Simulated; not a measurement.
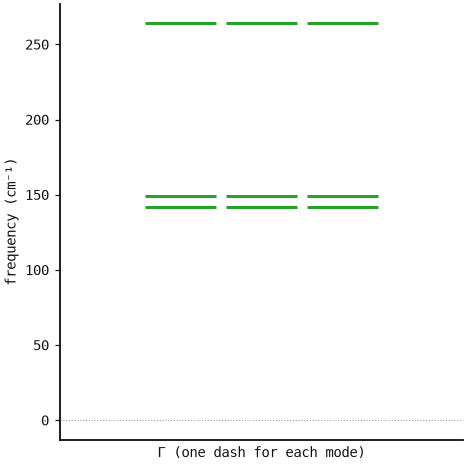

The plot gives the computed zone-centre optical phonon frequencies (the three acoustic modes are left out).

Method: harmonic phonon frequencies at the zone centre with atoms at rest in the given cell, without the long-range term of polar modes, the three translations left out, imaginary frequencies are negative; plane waves with PAW datasets, Γ-centred k mesh. Level: LDA, no spin polarisation.

For which of these solids was it computed?
A. TiZn₃, Pm-3m (No. 221), 14.1 Å³/atom
B. NbB₂, P6/mmm (No. 191), 8.8 Å³/atom
C. CuAu₃, Pm-3m (No. 221), 15.3 Å³/atom

Answer. A, TiZn₃: modes from 142.0 to 263.9 cm⁻¹. The others give: CuAu₃, modes from 89.3 to 174.1 cm⁻¹; NbB₂, modes from 449.2 to 839.0 cm⁻¹.

For CuAu₃, limits of the calculation: metal sensitive to the k mesh.

For NbB₂, limits of the calculation: metal sensitive to the k mesh.

For TiZn₃, limits of the calculation: metal sensitive to the k mesh.

Time and hardware: 3 timed runs behind this (LDA phonon) took 84 s to 4.6 min of wall time each, on one thread of Arm Neoverse V1 or Arm Neoverse V2. The hosts were shared with other jobs. The program was a development build.
